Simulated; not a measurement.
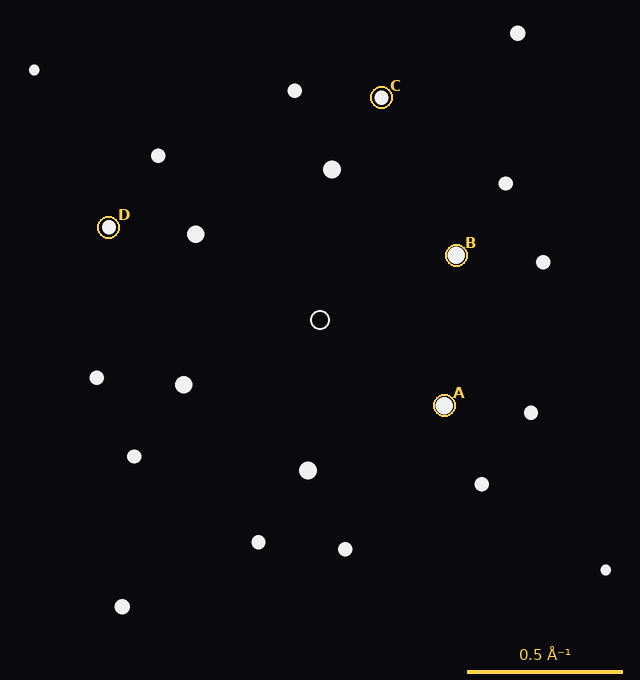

Simulated selected-area electron diffraction pattern (300 kV, kinematic approximation, thin crystal, B = 0.3 Å² for all atoms). The zone axis points towards the electron source and the pattern is seen from the source side.

The sample is W, space group Pm-3n (No. 223), a = 5.032 Å. Structure: coordinates from a relaxation with the program, DFT PBEsol, scalar-relativistic, plane waves, PAW.

```cif
data_structure
_symmetry_space_group_name_H-M 'Pm-3n'
_symmetry_Int_Tables_number 223
_cell_length_a 5.0320
_cell_length_b 5.0320
_cell_length_c 5.0320
_cell_angle_alpha 90.000
_cell_angle_beta 90.000
_cell_angle_gamma 90.000
_cell_volume 127.42
loop_
_atom_site_label
_atom_site_type_symbol
_atom_site_symmetry_multiplicity
_atom_site_Wyckoff_symbol
_atom_site_fract_x
_atom_site_fract_y
_atom_site_fract_z
_atom_site_occupancy
W1 W 6 c 0.25000 0.00000 0.50000 1
W2 W 2 a 0.00000 0.00000 0.00000 1
```

Spot A is indexed -2 1 1 and spot B -1 -1 2.

### Index the other marked spots.

C = −(4/3)A + (5/3)B = 1 -3 2 (d = 1.345 Å). D = −(4/3)A − (1/3)B = 3 -1 -2 (d = 1.345 Å).

### Give [uvw].

The cross product of A and B is parallel to [111]; every spot obeys hu + kv + lw = 0.

### What are the spacings of A and B and the angle between them?

d(A) = 2.054 Å, d(B) = 2.054 Å, and the angle is 60.0°.

Run time: the PBEsol cell relaxation behind this (8 atoms in its input) needed 70 s of wall time on one thread (processor not recorded). The program was a development build.
